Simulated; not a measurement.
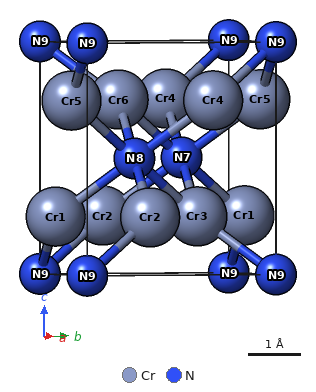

This is the input geometry for a relaxation of a crystal of Cr2N (built on the database_162 type) (coarse preliminary run). Style: ball-and-stick. Shown: the cell of the calculation, from a free direction.

Case: structure reported for this formula (P-31m, No. 162).

Level of theory: DFT PBE, scalar-relativistic, plane waves, PAW.

Input
```yaml
crystal:
  lattice:
    - [4.8110269321, 0.0, 0.0]
    - [-2.405513466, 4.1664715414, 0.0]
    - [0.0, 0.0, 4.47738]
  atoms:
    - { symbol: Cr, position: [0.33305, 0.0, 0.2491] }
    - { symbol: Cr, position: [0.0, 0.33305, 0.2491] }
    - { symbol: Cr, position: [0.66695, 0.66695, 0.2491] }
    - { symbol: Cr, position: [0.0, 0.66695, 0.7509] }
    - { symbol: Cr, position: [0.66695, 0.0, 0.7509] }
    - { symbol: Cr, position: [0.33305, 0.33305, 0.7509] }
    - { symbol: "N", position: [0.3333333333, 0.6666666667, 0.5] }
    - { symbol: "N", position: [0.6666666667, 0.3333333333, 0.5] }
    - { symbol: "N", position: [0.0, 0.0, 0.0] }
basis:
  ecutwfc: 420
kpoints:
  mp_grid: { grid: [6, 6, 4] }
hamiltonian:
  xc: pbe
scf:
  occupations: { method: gaussian, width: 0.1 }
  lower_state_search: "off"
output:
  forces: true
  stress: true
  eigenvalues: true
relax:
  adjacent_minimum: "off"
  f_tol: 0.04
  max_steps: 70
  cell: { stress_tol: 0.4 }
```

Command:
```bash
dft run input.yaml --threads 1 --pin off --max-ram 2560MiB --backend cpu --events-out ev --progress --plain --runs-dir out
```

Q: What does the optimiser find from here?

A: The energy falls by 17.9 meV per atom in 3 accepted moves (4 points after the start). The largest force component goes from 0.44 to 0.0063 eV/Å. The pressure goes from −9.98 to 0.08 GPa. At 1 point the geometry stayed and the basis and grid were re-selected for the new cell (energy shift of 0.7 meV per atom at most each time). The largest moves relative to the cell, 0.042 Å, are those of Cr1, Cr2, Cr3, Cr4, Cr5 and Cr6. Cr1 goes along [−3 0 2]. N stays in place. Cell: a = b 4.811 → 4.779 Å (−0.7 %), c 4.477 → 4.390 Å (−1.9 %). Volume −3.2 %. Near-neighbour distances that change, for instance: Cr1–Cr4 2.760 → 2.662 Å, Cr1–Cr2 2.775 → 2.695 Å, Cr1–N9 1.952 → 1.915 Å, Cr1–Cr5 2.749 → 2.785 Å. Among the angles between lasting bonds that change: Cr1–N7–Cr4 89.6° → 86.6°. The space group stays P-31m (No. 162).

After the run, drawn alike:

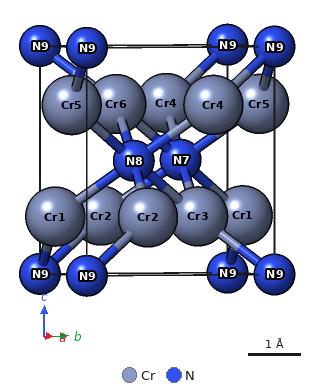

Timing: the PBE cell relaxation behind this (9 atoms in its input) took 50 s (wall time) on one thread of Intel Xeon Platinum 8259CL (Skylake/Cascade Lake), with a peak memory of 0.49 GiB. The host was shared with other jobs. The program was a development build.
